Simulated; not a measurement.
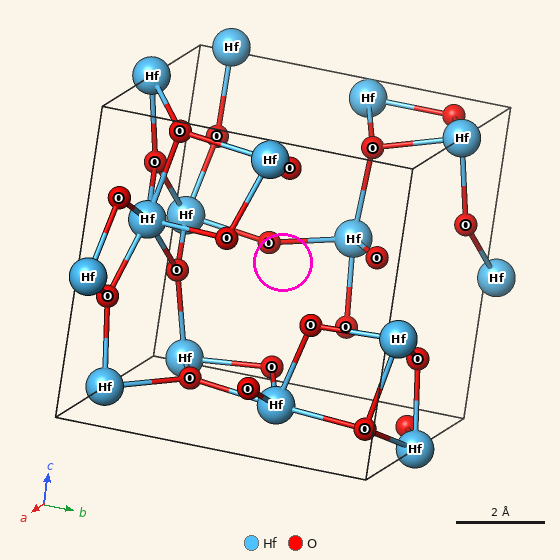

Shown here is a ball-and-stick view of the crystal, taken slightly off an axis. The frame is the supercell; atoms at its boundary are shown with their periodic copies. The host is HfO$_{2}$, in a cell of 24 sites, and the cell carries a charge of -4. A ring marks the defect's site.

Name the defect and give its surroundings.

A hafnium vacancy. Around the empty site lie seven O at about 2.2 to 2.5 Å.

Calculation details: unnamed code, DFT PBE, scalar-relativistic, plane waves, PAW; a 420 eV plane-wave basis, a 2×2×2 mesh of k-points, Gaussian smearing of 0.02 eV, collinear spins.

Does the cell have a net magnetic moment?

No net moment in this solution.

The atoms were relaxed in the host's cell with DFT PBE, scalar-relativistic, plane waves, PAW.

Run time: the PBE relaxation behind this (23 atoms in its input) needed 1.7 min (wall time) on 8 threads of Arm Neoverse N1, with a peak memory of 2 GiB. The machine was shared, and the program was a development build.
